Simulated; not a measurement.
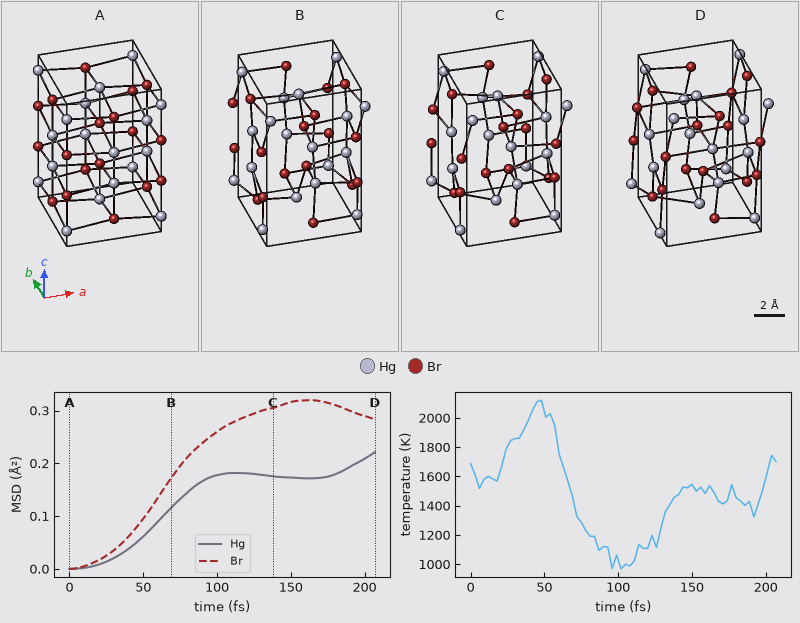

A Born-Oppenheimer molecular dynamics run of a 16-atom cell of HgBr (set up in I4/mmm), 207 fs long. Frames (A at 0 fs, B at 69 fs, C at 138 fs, D at 207 fs) and the history of the run. A ball-and-stick model of the simulation cell, seen from a free direction. Bonds to atoms that aren't drawn are left out.

Computed with DFT PBE+D3(BJ), scalar-relativistic, plane waves, PAW. Set-up: plane-wave cutoff 420 eV; k-point mesh 2 × 2 × 1; Fermi-Dirac smearing 0.155 eV; volume 1.06 times that of the reference cell; Langevin thermostat (NVT); set temperature 1800 K; time step 3 fs; friction 0.005 per fs.

The input:
```yaml
crystal:
  lattice:
    - [4.7513957525, -4.7513957525, 0.0]
    - [-4.7513957525, -4.7513957525, 0.0]
    - [0.0, 0.0, -11.3380945853]
  atoms:
    - { symbol: Hg, position: [0.0, 0.5, 0.392] }
    - { symbol: Hg, position: [0.5, 0.5, 0.892] }
    - { symbol: Hg, position: [0.5, 0.0, 0.392] }
    - { symbol: Hg, position: [0.0, 0.0, 0.892] }
    - { symbol: Hg, position: [0.0, 0.5, 0.608] }
    - { symbol: Hg, position: [0.5, 0.5, 0.108] }
    - { symbol: Hg, position: [0.5, 0.0, 0.608] }
    - { symbol: Hg, position: [0.0, 0.0, 0.108] }
    - { symbol: Br, position: [0.0, 0.5, 0.142] }
    - { symbol: Br, position: [0.5, 0.5, 0.642] }
    - { symbol: Br, position: [0.5, 0.0, 0.142] }
    - { symbol: Br, position: [0.0, 0.0, 0.642] }
    - { symbol: Br, position: [0.0, 0.5, 0.858] }
    - { symbol: Br, position: [0.5, 0.5, 0.358] }
    - { symbol: Br, position: [0.5, 0.0, 0.858] }
    - { symbol: Br, position: [0.0, 0.0, 0.358] }
basis:
  ecutwfc: 420
kpoints:
  mp_grid: { grid: [2, 2, 1], shift: [0.5, 0.5, 0.0] }
hamiltonian:
  xc: pbe
  dispersion: d3bj
scf:
  occupations: { method: fermi_dirac, width: 0.1551 }
  lower_state_search: "off"
  convergence: { dr2_threshold: 1.0e-07 }
output:
  forces: true
  stress: true
md:
  timestep: 3.0
  n_steps: 69
  ensemble: nvt_langevin
  temperature: 1800.0
  initial_velocities: maxwell_boltzmann
  seed: 45151
  friction: 0.005
```

Run as
```bash
dft run input.yaml --threads 4 --pin off --max-ram 5120MiB --backend cpu --events-out ev --progress --plain --runs-dir out
```

**What do the frames and curves show?**

Root-mean-square distances from the starting positions over the second half, with the common drift of all atoms taken out: Br 0.55 Å, Hg 0.43 Å. Against the typical shortest distance between atoms in the first frame, about 2.6 Å these are wide excursions, but the first-neighbour bonds of the start all hold: the network flexes, or its layers or units shift against each other, without breaking. Over the second half the temperature averages 1389 K (spread ±191 K). The potential energy still changes at the end, so equilibrium isn't shown. The potential energy in the second half lies on average 111 meV per atom above the first frame. The mean pressure there is 0.2 GPa.

Cost: 100 s on 4 threads of Intel(R) Xeon(R) 6975P-C (Granite Rapids) (shared host), peak memory 1.1 GiB.
